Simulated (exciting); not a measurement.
**Energy of Pb along an even scaling of the cell**

System: Pb (2 atoms in the cell).
Method: Kohn-Sham DFT of a periodic cell, PBEsol, all-electron LAPW+lo, shipped species files, no spin polarisation (exciting sodium).

The 7 runs differ only in the geometry, by an even scaling of the cell at fixed fractional positions. The structure derives from an entry of the Crystallography Open Database.

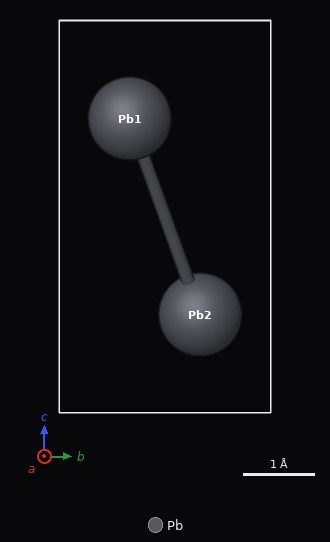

Figure 1. The structure of run 4 (ball-and-stick view of the cell of the calculation, along the a axis; atoms are numbered from 1 in the order of the input).

### Input of run 4
```
<input>
  <title>Pb</title>
  <structure speciespath="./" tshift="false">
    <crystal scale="1">
      <basevect>6.576246913698 0.000000000000 0.000000000000</basevect>
      <basevect>-3.288123456849 5.695196888878 0.000000000000</basevect>
      <basevect>0.000000000000 0.000000000000 10.563569036658</basevect>
    </crystal>
    <species speciesfile="Pb.xml" rmt="2.3">
      <atom coord="0.666666666700 0.333333333300 0.750000000000"/>
      <atom coord="0.333333333300 0.666666666700 0.250000000000"/>
    </species>
  </structure>
  <groundstate do="fromscratch" ngridk="9 9 5" rgkmax="9" gmaxvr="14" lmaxapw="10" lmaxmat="10" lmaxvr="8" xctype="GGA_PBE_SOL" stype="Fermi Dirac" swidth="0.00183747" nempty="10" ValenceRelativity="iora*" epsengy="1e-05" epspot="1e-05" maxscl="60" tforce="true" outputlevel="normal"/>
</input>
```

Command:
```bash
OMP_NUM_THREADS=1 exciting_smp
```

Run 2 has the same physical settings and fractional positions; its lattice vectors (Å) are:
```
   3.432967    0.000000    0.000000
  -1.716484    2.973037    0.000000
   0.000000    0.000000    5.514450
```

### Results, with one run withheld

```csv
run,volume per atom (Å³),"free energy per atom, from the lowest run given (meV)"
1,27.555,33.25
2,28.141,?
3,28.727,8.19
4,29.314,2.11
5,29.900,0.00
6,30.486,1.02
7,31.073,4.88
```

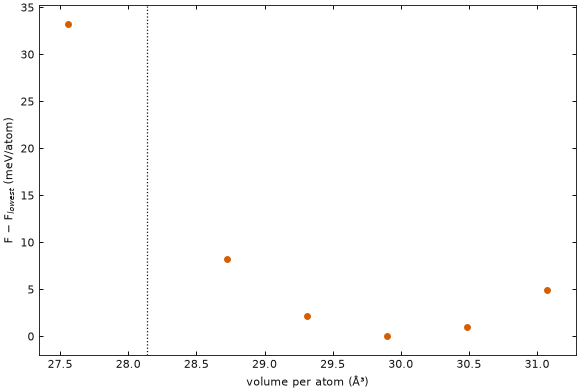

Figure 2. Free energy per atom of the runs given; the dotted line marks run 2.

What should run 2 give?

A cubic polynomial in V^(−2/3) (the Birch–Murnaghan form), fitted to the 6 runs given, misses them by at most 0.08 meV per atom. With x = V^(−2/3) − 0.10481 Å⁻², it reads F = 1.2542 + 2176 x + 8.9989e+05 x² + 7.0257e+06 x³ (meV per atom). At run 2 it gives 18.30 meV per atom, and the run itself gives 18.17. The fit has its minimum at 29.996 Å³ per atom, where V d²F/dV² gives 44.5 GPa. Cell shape and fractional positions are held, so this is the stiffness under even scaling; the relaxed bulk modulus wasn't computed.

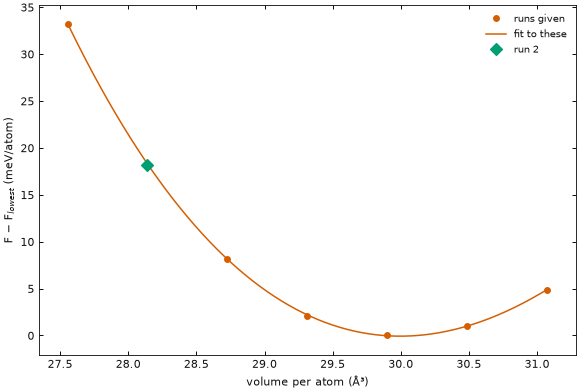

Figure 3. The fit and the withheld run.

### Some lines of the output (run 2)
```
[...]
 DOS at Fermi energy (states/Ha/cell)       :        27.32503509
 Absolute change in total energy   (target) :  0.135180E-04  ( 0.100000E-04)
 Total energy                               :    -41846.11167667
 Fermi energy                               :         0.29574040
 DOS at Fermi energy (states/Ha/cell)       :        27.32506394
 Absolute change in total energy   (target) :  0.259535E-04  ( 0.100000E-04)
 Total energy                               :    -41846.11167281
 DOS at Fermi energy (states/Ha/cell)       :        27.32506193
 Absolute change in total energy   (target) :  0.386412E-05  ( 0.100000E-04)
 Total energy                               :    -41846.11167295
 DOS at Fermi energy (states/Ha/cell)       :        27.32506229
 Absolute change in total energy   (target) :  0.145126E-06  ( 0.100000E-04)
 Total energy                               :    -41846.11167367
 DOS at Fermi energy (states/Ha/cell)       :        27.32506233
```

Notes: Spin–orbit coupling is left out, which matters for Pb.

Wall-clock times with 2 atoms in the input: PBEsol single point, 3.2 min; PBEsol equation of state (6 runs), 2.8 to 3.5 min each. They ran on one thread of Arm Neoverse V1. The times give a sense of scale, and aren't a controlled comparison. The hosts were shared, so the times are rough.
